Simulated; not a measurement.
System: SbAs, space group R-3m (No. 166).

Structure:
```xyz
2
Lattice="2.0127 1.1621 3.6123 -2.0127 1.1621 3.6123 0.0000 -2.3241 3.6123" Properties=species:S:1:pos:R:3 pbc="T T T"
Sb    0.0000    0.0000    5.4185
As    0.0000    0.0000    0.0000
```

One of the inputs:
```
crystal:
  lattice:
    - [2.0127488605, 1.1620610964, 3.61233]
    - [-2.0127488605, 1.1620610964, 3.61233]
    - [0.0, -2.3241221929, 3.61233]
  atoms:
    - { symbol: Sb, position: [0.5, 0.5, 0.5] }
    - { symbol: As, position: [0.0, 0.0, 0.0] }
kpoints:
  mp_grid: { grid: [10, 10, 10] }
  band_path:
    path:
      - [0.0, 0.0, 0.0]
      - [0.5, 0.5, 0.5]
      - [0.7643424303, 0.2356575697, 0.5]
      - [0.5, -0.2356575697, 0.2356575697]
      - [0.5, 0.0, 0.0]
      - [0.0, 0.0, 0.0]
      - [0.3678287848, -0.3678287848, 0.0]
      - [0.6321712152, 0.0, 0.3678287848]
      - [0.5, 0.0, 0.5]
    npoints: 8
scf:
  occupations: { method: fermi_dirac, width: 0.05 }
hamiltonian:
  xc: pbe
  pseudopotentials: { kind: paw }
output:
  forces: true
  stress: true
  eigenvalues: true
  efg: { contact_densities: true }
  populations: true
  bader: true
  dos: { projected: true, de: 0.2, e_range: [-14, 8] }
```

Method: periodic Kohn-Sham DFT of a crystal at fixed atoms, scaled to the stated factor times the given cell; pressure positive in compression. Level: PBE.

```
       setting            value
        method  frozen-core PAW
    relativity           scalar
        k mesh         10×10×10
   occupations      Fermi–Dirac
smearing width          0.05 eV
   wave cutoff           420 eV
       PAW set           soft_2
```

V(given) is 25.35 Å³/atom.

What does the calculation give for the pressure and largest field gradient Vzz against V/V(given)? The V/V(given) takes the values 0.941, 0.980, 1.000, 1.020, 1.060.

The pressure falls from 3.218 GPa at V/V(given) 0.941 to −4.231 GPa at 1.060, and changes sign near 0.983. The largest field gradient Vzz falls from 4.433 1e21 V/m² at V/V(given) 0.941 to 4.305 1e21 V/m² at 1.060. The volume at zero pressure from a fit of the pressures is 24.9 Å³/atom. The bulk modulus from that fit is 66.6 GPa.

```tsv
V/V(given)	pressure (GPa)	largest field gradient Vzz (1e21 V/m²)
0.941	3.218	4.433
0.980	0.191	4.373
1.000	-1.101	4.339
1.020	-2.259	4.316
1.060	-4.231	4.305
```

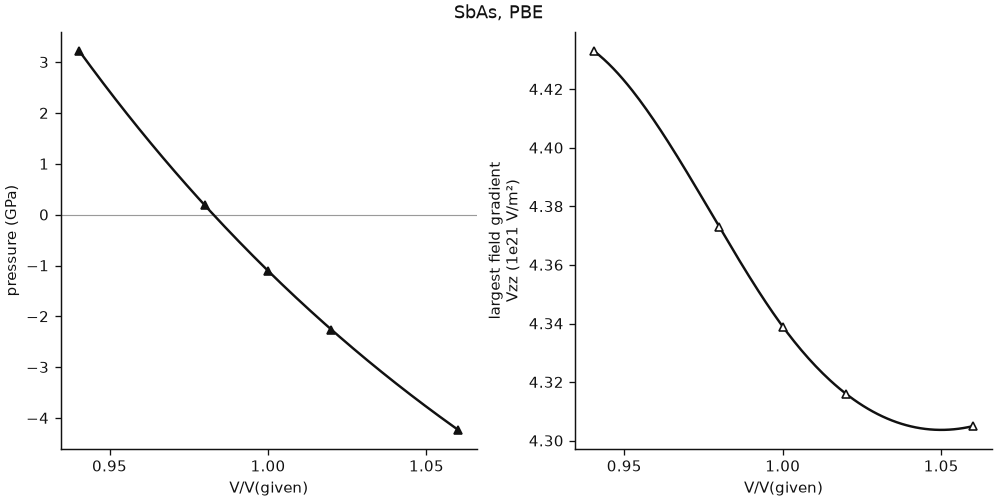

Caveats: field gradient without spin-orbit coupling on heavy atoms; no gap: field gradients move with the k mesh; no spin-orbit coupling on heavy atoms; the atomic fractions, and in a volume scan the shape, are frozen while scaling, which makes layered, chain and framework solids too stiff.

Run times: 5 timed runs behind this (inputs of 2 atoms) took 11 to 29 s of wall time each (median 12 s), on one thread (processor not recorded). The program was a development build.
